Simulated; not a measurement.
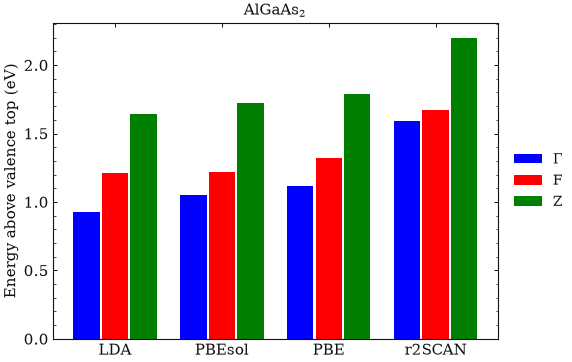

Lowest conduction level at each named k point, counted from the valence-band top at Γ, by several methods on one cell of AlGaAs₂, space group R3m (No. 160), 4 atoms in the primitive cell, volume scaled by a factor 0.96; a = 3.957 Å, c = 19.372 Å (hexagonal axes). All runs are without spin-orbit coupling and carry no moments. In reduced coordinates of the cell that was run, F is (0.5, 0.5, 0) and Z is (0.5, 0.5, 0.5). The cell is at 6 GPa in PBE.

**Does r2SCAN shift these levels rigidly from PBE?**

The shifts are +0.47 eV at Γ, +0.35 eV at F and +0.41 eV at Z, and at points that aren't plotted +0.36 eV (L): over the named points that both runs hold, a spread of 0.12 eV on a mean of 0.40 eV, so one shift describes them only roughly.

**How do the methods rank at Γ?**

From low to high: LDA 0.93, PBEsol 1.05, PBE 1.12, r2SCAN 1.59 eV.

```
method  program  Γ (eV)  F (eV)  Z (eV)
   LDA  unnamed    0.93    1.21    1.64
PBEsol  unnamed    1.05    1.22    1.72
   PBE  unnamed    1.12    1.32    1.79
r2SCAN  unnamed    1.59    1.67    2.20
```

Settings. LDA: built-in PAW, 8×8×8 k mesh, 420 eV cutoff, Fermi-Dirac smearing of 0.05 eV. PBEsol: built-in PAW, 8×8×8 k mesh, 420 eV cutoff, Fermi-Dirac smearing of 0.05 eV. PBE: built-in PAW, 8×8×8 k mesh, 420 eV cutoff, Fermi-Dirac smearing of 0.05 eV. r2SCAN: built-in PAW, 8×8×8 k mesh, 500 eV cutoff, Fermi-Dirac smearing of 0.05 eV.

Spin-orbit coupling is left out, which matters for As. LDA, GGA and most meta-GGA functionals understate gaps. The cell comes from a database of computed structures, and whether it is the stable form of this composition wasn't checked. LDA, PBEsol and r2SCAN: the PAW data sets were made with another functional. In reduced coordinates of the cell that was run, L is (0.5, 0, 0).

Wall-clock times with 4 atoms in the input: LDA single point, 6.2 s on 2 threads; PBE single point, 6.5 s on 2 threads; PBEsol single point, 13 s on one thread; r2SCAN single point, 39 s on 2 threads. They ran on various AMD EPYC, Arm Neoverse and Intel Xeon processors. Launch command of the longest: `dft run input.yaml --threads 2 --pin off --max-ram 5632MiB --backend cpu --events-out ev --progress --plain --runs-dir out`. This isn't a like-for-like benchmark. The hosts were shared, so the times are rough. The program was a development build.
